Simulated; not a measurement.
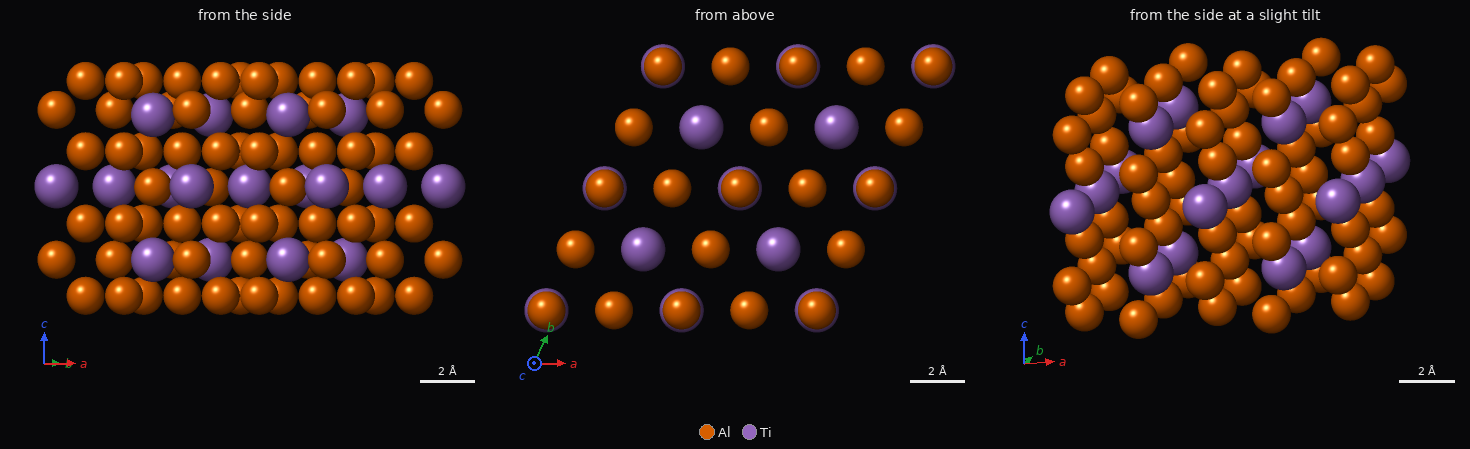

A spheres-only picture of a periodic slab, seen from the side, from above and from the side at a slight tilt. The surface normal points up in side views; the vacuum is left out. 2×2 cells are drawn in the plane, with atoms at the edges repeated.

The cell holds 3 Ti, 11 Al. The slab was cut from bulk TiAl3 (I4/mmm).

Which species face the vacuum on either side?

The top face ends in Al, the bottom face in Al. The two faces are alike.

Estimate the thickness.

About 8 Å from the lowest to the highest atom.

What is the order of the atomic planes, starting from the top?

Seven planes: Al / TiAl / Al / TiAl / Al / TiAl / Al.

Along which plane was the crystal cut?

(1 1 0).

The structure comes from a structure based on an entry of the Materials Project, from which, or from its relaxed cell, a slab was cut. The atoms were relaxed in a fixed cell with DFT PBEsol, scalar-relativistic, plane waves, PAW, but for six held in place.

Some atoms or directions were held in place while the rest relaxed, and force components of up to 0.7 eV/Å remain.

Cost: a run of the PBEsol relaxation behind this (14 atoms in its input) needed 37 s of wall time on 2 threads of Intel Xeon 6975P-C (Granite Rapids), with a peak memory of 0.92 GiB. The host was shared, so the time is rough. The program was a development build.
